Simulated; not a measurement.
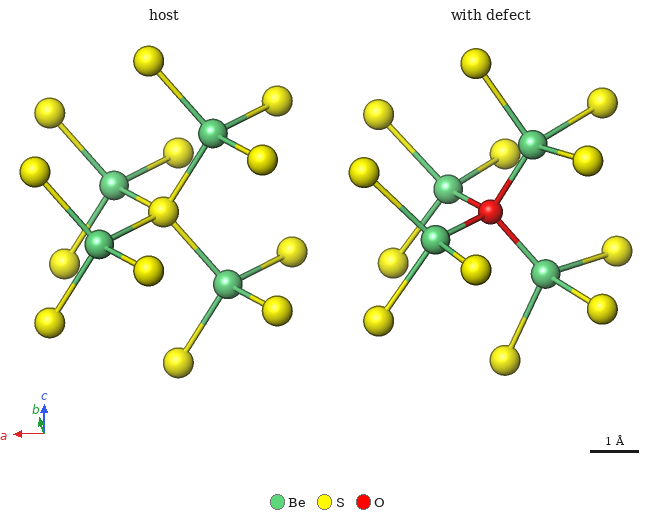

Left: perfect BeS. Right: the same region with one point defect, after relaxing the atoms in a supercell of 54 sites. The picture is a ball-and-stick view of the atoms within 3.8 Å of one point, seen from a free direction.

Level of theory: DFT, PBE, plane-wave PAW, default files, scalar-relativistic. Set-up: plane-wave cutoff 420 eV; k-point mesh 2 × 2 × 2; occupations fermi dirac; smearing width 0.01 eV; no spin polarisation. The axes drawn are those of the host's conventional cell.

Question: Which defect is it?

Answer: A sulfur atom is replaced by oxygen.

The charge state of the cell is 0.

Question: How does the lattice respond?

Answer: In the host the S atom has 4 Be at 2.10 Å; the O atom ends with 4 Be at 1.80 Å. Of the host's atoms, a beryllium atom moves furthest from its site, by 0.30 Å. Relaxing the atoms from the host's sites lowers the energy by 1.32 eV.

Cost: the run behind this (54 atoms in its input) took 2.1 min on one thread of Arm Neoverse V1. The command was `dft run input.yaml --threads 1 --pin off --max-ram 3072MiB --backend cpu --events-out ev --progress --plain --runs-dir out`. The machine was shared with other jobs. The program was a development build.
